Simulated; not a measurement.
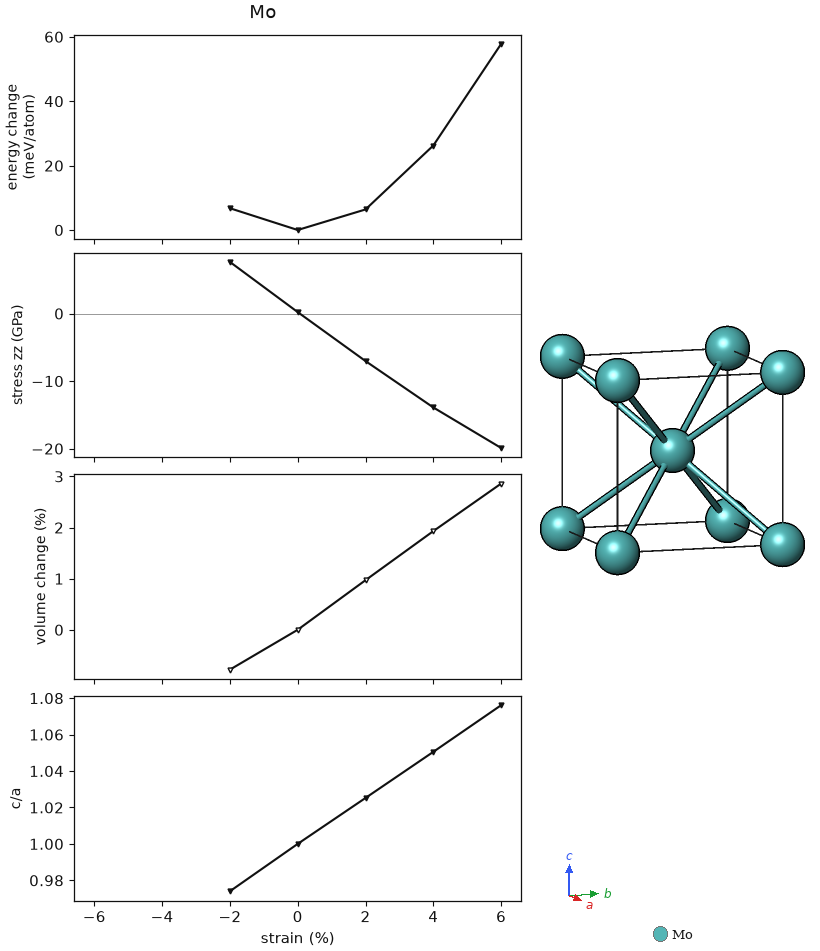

Plotted: energy change, stress zz, volume change and c/a against strain for Mo, space group Im-3m (No. 229). The cell is drawn beside the plot.

Structure:
```yaml
crystal:
  lattice:
    - [3.12934, 0.00000, 0.00000]
    - [0.00000, 3.12934, 0.00000]
    - [0.00000, 0.00000, 3.12934]
  atoms:
    - { symbol: Mo, position: [0.00000, 0.00000, 0.00000] }
    - { symbol: Mo, position: [0.50000, 0.50000, 0.50000] }
```

Method: energy, stress and cell of a relaxed crystal along a series of strains, atoms and what the cell freedom names relaxed within the symmetry; stress is positive in compression; plane waves with PAW datasets, Γ-centred k mesh; energies extrapolated to zero smearing. Level: PBEsol, no spin polarisation.

- wave cutoff: 420 eV
- k mesh: 14×14×14
- occupations: Gaussian
- smearing width: 0.1 eV
- strain kind: uniaxial along c
- cell freedom: lengths a and b free, angles held

The points at strain −6 % and −4 % are left out of the plot. What values does the calculation give there?

```json
{"strain (%)": "-6", "energy change (meV/atom)": "73.76", "stress zz (GPa)": "26.78", "volume change (%)": "-2.67", "c/a": "0.9238"}
{"strain (%)": "-4", "energy change (meV/atom)": "30.45", "stress zz (GPa)": "17.08", "volume change (%)": "-1.76", "c/a": "0.9490"}
```

Note: given cell holds a small stress on this mesh.

Wall-clock times with 2 atoms in the input: PBEsol single point, 5.4 s; PBEsol cell relaxation (6 runs), 32 to 70 s each. They ran on one thread (processor not recorded). The times give a sense of scale, and aren't a controlled comparison. The program was a development build.
